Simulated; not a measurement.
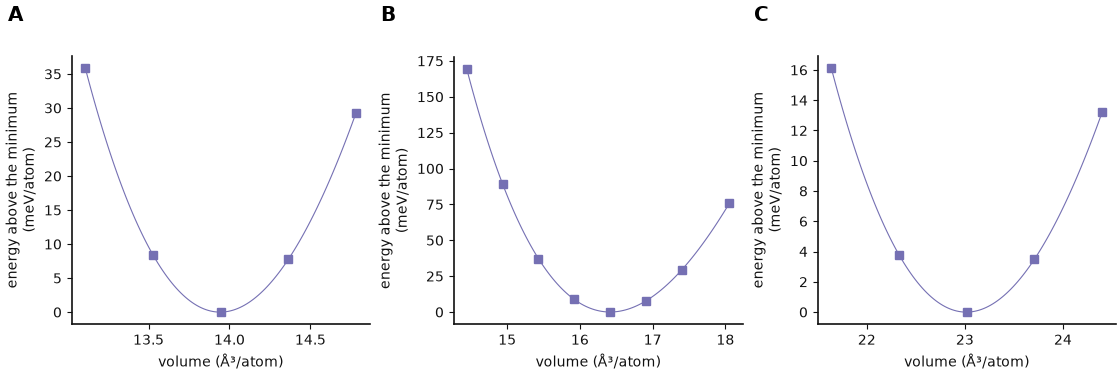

Each panel shows the energy above the minimum against volume for one of these solids: CaSi, Cmcm (No. 63); V₃Au, Pm-3m (No. 221); YSi₂Os₂, I4/mmm (No. 139).

Method: third-order Birch-Murnaghan fit to density functional energies at scaled volumes of the given relaxed cell, shape and atoms relaxed at each volume (as far as symmetry leaves them free); energies count from the fitted minimum; plane waves with PAW datasets, Γ-centred k mesh. Level: PBEsol, no spin polarisation.

**Match the panels to the solids.**

A is V₃Au (energy above the minimum from 0.0 meV/atom to 35.9 meV/atom, V0 13.94 Å³/atom, B0 206 GPa); B is YSi₂Os₂ (energy above the minimum from −0.1 meV/atom to 169.2 meV/atom, V0 16.42 Å³/atom, B0 179 GPa); C is CaSi (energy above the minimum from 0.0 meV/atom to 16.1 meV/atom, V0 23.01 Å³/atom, B0 56.3 GPa).

Run times: 18 of the runs behind this (inputs of 4 to 5 atoms) took 8.8 s to 1.9 min of wall time each (median 82 s), on one thread of Arm Neoverse V1 or Arm Neoverse V2. The hosts were shared, so the times are rough. The program was a development build.
